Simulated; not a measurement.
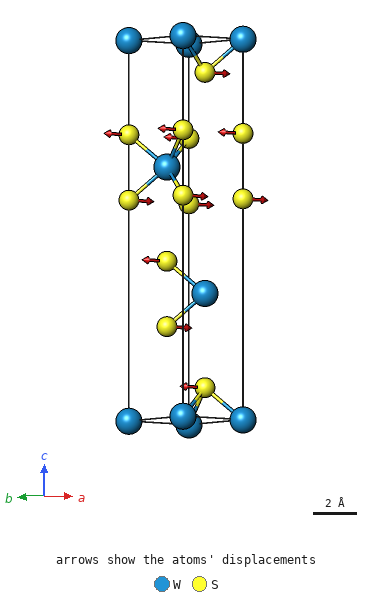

The lowest optical mode of a crystal of WS2, space group R3m (No. 160), at the zone centre. Displacements are drawn as red arrows; their common scale and sign are arbitrary. A ball-and-stick model of the conventional cell (3 times the calculation's cell), seen from a free direction. Lengths and directions refer to the drawn axes.

Level of theory: DFT LDA, scalar-relativistic, plane waves, PAW.

The input:
```yaml
crystal:
  lattice:
    - [1.5650166889, 0.9035628067, 6.0578742266]
    - [-1.5650166889, 0.9035628067, 6.0578742266]
    - [0.0, -1.8071256131, 6.0578742266]
  atoms:
    - { symbol: W, position: [0.0006584952, 0.0006584952, 0.0006584952] }
    - { symbol: S, position: [0.248175008, 0.248175008, 0.248175008] }
    - { symbol: S, position: [0.4198664967, 0.4198664967, 0.4198664967] }
basis:
  ecutwfc: 420
kpoints:
  mp_grid: { grid: [12, 12, 12] }
hamiltonian:
  xc: lda
scf:
  occupations: { method: fixed }
output:
  eigenvalues: true
phonons:
  method: dfpt
  dielectric: true
  rigid_motions: translations
  eigenvectors: true
```

Run as
```bash
dft run input.yaml --threads 1 --pin off --max-ram 3072MiB --backend cpu --events-out ev --progress --plain --runs-dir out
```

Frequencies are those without the non-analytic (LO–TO) term.

Question: Is the structure stable against all modes at this point?

Answer: Yes: this softest mode has a real frequency, and so have all others here. That speaks for this wave vector alone: the rest of the zone isn't judged here. This is the E mode (doubly degenerate; one member of the set is drawn) at 301 cm⁻¹, the lowest optical level, infrared- and Raman-active by symmetry. The W atoms stay at rest; atoms of one kind move against one another, with no net shift of their sublattice.

The LDA phonon run behind this took 13 min of wall time on one thread of Arm Neoverse V2, with a peak memory of 1.7 GiB. The host was shared, and the program was a development build.
